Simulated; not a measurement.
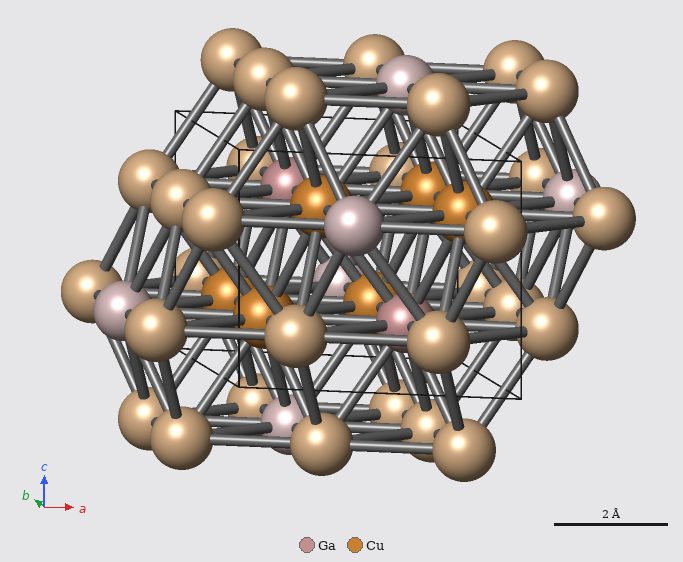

A ball-and-stick rendering, viewed slightly off an axis. The conventional unit cell is outlined; an atom on or near a face, edge or corner is repeated at each equivalent position. Neighbours across the faces are drawn wherever a bond reaches them, in fainter colours. Cell: a = 5.25 Å, b = 5.25 Å, c = 4.25 Å, α = 90.00°, β = 90.00°, γ = 120.00°.

It goes back to a structure listed in the Materials Project. Earlier steps of the study, as a rule a relaxation of our own, may have changed the cell and positions, so they can lie some per cent off the listed ones. It was the input of a calculation with the program.

Characterise what is shown.

Answer. The formula is GaCu3. It takes space group P6_3/mmc (No. 194) on a primitive hexagonal lattice. The cell comprises 2 formula units: 2 Ga, 6 Cu. Each Ga is bonded to twelve Cu in an anticuboctahedral arrangement at about 2.6 Å. Each Cu is bonded to eight Cu and four Ga in an anticuboctahedral arrangement (about 2.6 Å to Cu, 2.6 Å to Ga). The bonds build a three-dimensional framework.

Calculation details: DFT PBE, scalar-relativistic, plane waves, PAW; plane waves up to 420 eV, k-points on a 12×12×10 grid, Gaussian smearing of 0.1 eV, no spin polarisation.

Classify it as metallic or gapped, with the value.

Answer. A metal: bands cross the Fermi level.

How are the electrons shared out in a Bader analysis?

Answer. Ga +0.24 e; Cu -0.08 e.

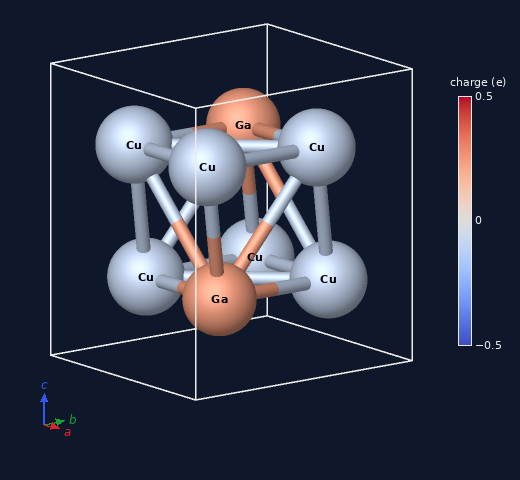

The atoms coloured by those charges. The run's cell of 8 atoms is drawn.

Is this an equilibrium geometry for the method given?

Answer. Yes. All forces vanish to within 0.01 eV/Å. The pressure is 0.0 GPa, close to zero.

The PBE single point behind this (8 atoms in its input) took 4.7 min on one thread of Arm Neoverse V1, with a peak memory of 1.2 GiB. The command was `dft run input.yaml --threads 1 --pin off --max-ram 2560MiB --backend cpu --events-out ev --progress --plain --runs-dir out`. The host was shared with other jobs. The program was a development build.
